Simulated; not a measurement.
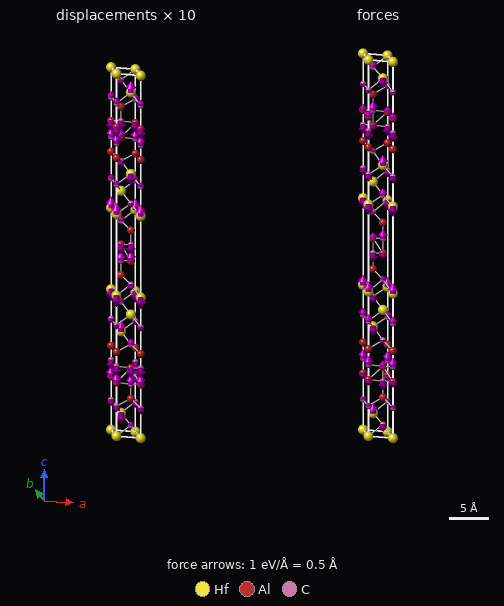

Left: a crystal of Hf₃Al₄C₆ (set up in R-3m) in its unrelaxed database cell, with purple arrows for the displacements applied to it (without the part that the change of the cell carries along). Right: the displaced structure with the computed forces. Besides, the cell is strained by +3.8 % along c and +0.8 % across it (volume +5.5 %). The picture is a ball-and-stick view of the conventional cell (3 times the calculation's cell), seen slightly off an axis. Lengths and directions refer to the drawn axes.

All numbers below come from DFT PBE, scalar-relativistic, plane waves, PAW. Set-up: plane-wave cutoff 420 eV; k-point mesh 12 × 12 × 12; occupations gaussian; smearing width 0.1 eV; no spin polarisation.

Q: Where do the forces point?

A: Atoms are displaced by up to 0.16 Å (root mean square over those that move 0.11 Å) relative to the cell. No relaxation follows. Energy change: +108 meV per atom. Pressure: 0.2 GPa before, −5.8 GPa after. The principal stresses (compression positive) are −9.5 GPa along c and −4.0 GPa across it. The largest forces, 2.7 eV/Å, act on 2 Hf atoms of the calculation's cell. The forces mostly point back along the displacements (cosine −0.95). Near-neighbour distances before and after: Al–C 1.949 → 1.967 to 2.144 Å, Al–C 2.193 → 2.009 Å, Al–Al 2.678 → 2.555 Å, C–Hf 2.365 → 2.452 Å. The space group stays R-3m (No. 166).

Run times: of two timed runs behind this (PBE single point; inputs of 13 atoms), the shorter took 64 s of wall time and the longer 67 s, on 2 threads of AMD EPYC 7R43 (Zen 3). Launch command: `dft run input.yaml --threads 2 --pin off --max-ram 3584MiB --backend cpu --events-out ev --progress --plain --runs-dir out`. The hosts were shared with other jobs. The program was a development build.
